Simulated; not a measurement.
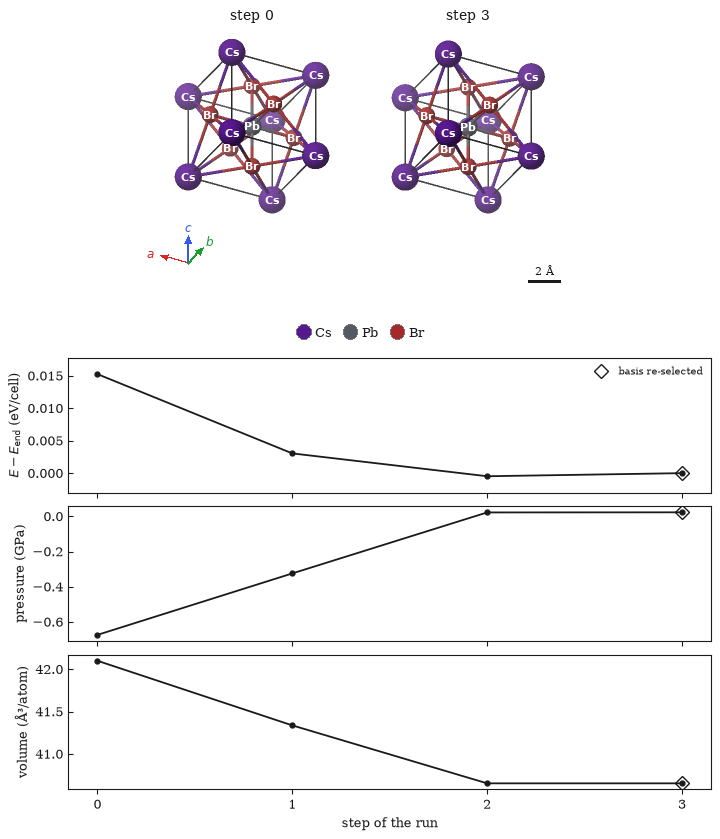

First and last geometry of a relaxation of crystalline CsPbBr₃ (set up in Pm-3m), with the history of the run. The picture is a ball-and-stick view of the cell of the calculation, seen from a free direction.

Method: DFT PBEsol, scalar-relativistic, plane waves, PAW. Set-up: plane-wave cutoff 420 eV; k-point mesh 4 × 4 × 4; occupations gaussian; smearing width 0.02 eV; no spin polarisation; cell and atoms relaxed; force threshold 0.005 eV/Å; at most 80 steps.

> Read the history and describe the run.

It converged. After 2 accepted moves (3 points after the start) the energy has fallen by 15.3 meV per cell of the calculation. All forces vanish by symmetry, so only the cell relaxes. The pressure goes from −0.67 to 0.02 GPa. At 1 point the geometry stayed and the basis and grid were re-selected for the new cell (energy shift of 0.5 meV per cell of the calculation at most each time). The atoms keep their places relative to the cell (all moves are under 0.005 Å). The volume changes by −3.4 %, with a = b = c 5.949 → 5.880 Å (−1.2 %). Near-neighbour distances that change, for instance: Br–Cs 4.206 → 4.158 Å, Br–Pb 2.974 → 2.940 Å. The space group stays Pm-3m (No. 221).

```csv
step,"E − E(0), meV/atom","pressure, GPa","volume, Å³/atom",note
0,0.00,-0.67,42.100,
1,-2.44,-0.32,41.337,
2,-3.15,0.02,40.653,
3,-3.05,0.02,40.653,"same geometry, new basis"
```

Time and hardware: the PBEsol cell relaxation behind this (5 atoms in its input) took 3.4 s of wall time on 8 threads of Arm Neoverse V1, with a peak memory of 0.68 GiB. The command was `dft run input.yaml --threads 8 --pin off --max-ram 14336MiB --backend cpu --events-out ev --progress --plain --runs-dir out`. The host was shared with other jobs. The program was a development build.
